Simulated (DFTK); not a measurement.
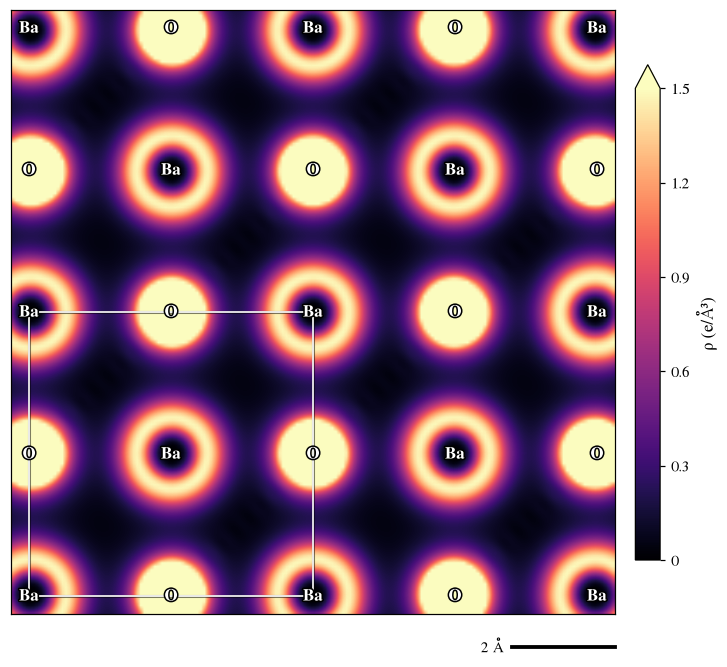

The picture shows: BaO. Valence charge density (pseudo) on the (001) plane of the conventional cell.

Space group Fm-3m.

Computed with DFTK, Kohn-Sham DFT of a periodic cell, PBEsol, dojo.nc.sr.PBEsol.v0_4_1.standard.upf.

Core electrons are replaced by pseudopotentials, and the valence fields are smoothed inside the atomic spheres.

The calculation's input:

```
using DFTK
using PseudoPotentialData
using Unitful, UnitfulAtomic
using LinearAlgebra, Printf
include("save.jl")
disable_threading()

# lattice vectors are the columns
lattice = austrip(1u"Å") * [           0.0           2.75           2.75;
                     2.75            0.0           2.75;
                     2.75           2.75            0.0]
symbols   = [:Ba, :O]
positions = [[0.0, 0.0, 0.0],
             [0.5, 0.5, 0.5]]
pseudopotentials = PseudoFamily("dojo.nc.sr.pbesol.v0_4_1.standard.upf")
elements = Dict(s => ElementPsp(s, pseudopotentials) for s in unique(symbols))
atoms    = [elements[s] for s in symbols]

build_model(lattice, positions; symmetries=true) =
    model_DFT(lattice, atoms, positions;
              functionals=PBEsol(),
              temperature=austrip(0.05u"eV"),
              smearing=Smearing.FermiDirac(),
              symmetries)
Ecut  = 42.0  # hartree
kgrid = [8, 8, 8]
tol   = 1e-6
to_GPa = ustrip(uconvert(u"GPa", 1u"hartree/bohr^3"))

model = build_model(lattice, positions)
basis = PlaneWaveBasis(model; Ecut, kgrid)
display(basis)
scfres = self_consistent_field(basis;
                               tol,
                               nbandsalg=AdaptiveBands(model; n_bands_converge=13))
display(scfres.energies)
@printf "Fermi level: %.6f eV\n" ustrip(auconvert(u"eV", something(scfres.εF, NaN)))
forces = compute_forces_cart(scfres)
println("Forces (eV/Å)")
for (s, f) in zip(symbols, forces)
    @printf "%-3s %12.6f %12.6f %12.6f\n" s ustrip.(auconvert.(u"eV/Å", f))...
end
stress = compute_stresses_cart(scfres)
println("Stress (GPa)")
display(round.(stress * to_GPa; digits=4))
println("Levels at the first k-point (eV): ", round.(ustrip.(auconvert.(u"eV", scfres.eigenvalues[1][1:scfres.n_bands_converge])); digits=4))
save_scf!(scfres; forces, stress)
```

Run with:

```sh
julia --threads=1 run.jl
```

Below, planes, directions and counts refer to the conventional cell (a = 5.50 Å, b = 5.50 Å, c = 5.50 Å, α = 90.00°, β = 90.00°, γ = 90.00°).

What do the fields say about this system?

Answer.
- The section cuts through Ba and O sites.
- Ba–O (2.75 Å): the density is about 0.24 e/Å³ at the midpoint.
- Between the atoms the lowest density in this plane is 0.04 e/Å³.

Metal or insulator at this level of theory?

Answer. It is gapped, with a Kohn–Sham gap of 1.8 eV on the k-point mesh, an upper bound to the gap of this method.

A run of the PBEsol single point behind this (2 atoms in its input) took 2.2 min of wall time on one thread of Intel Xeon Platinum 8488C (Sapphire Rapids). The host was shared, so the time is rough.
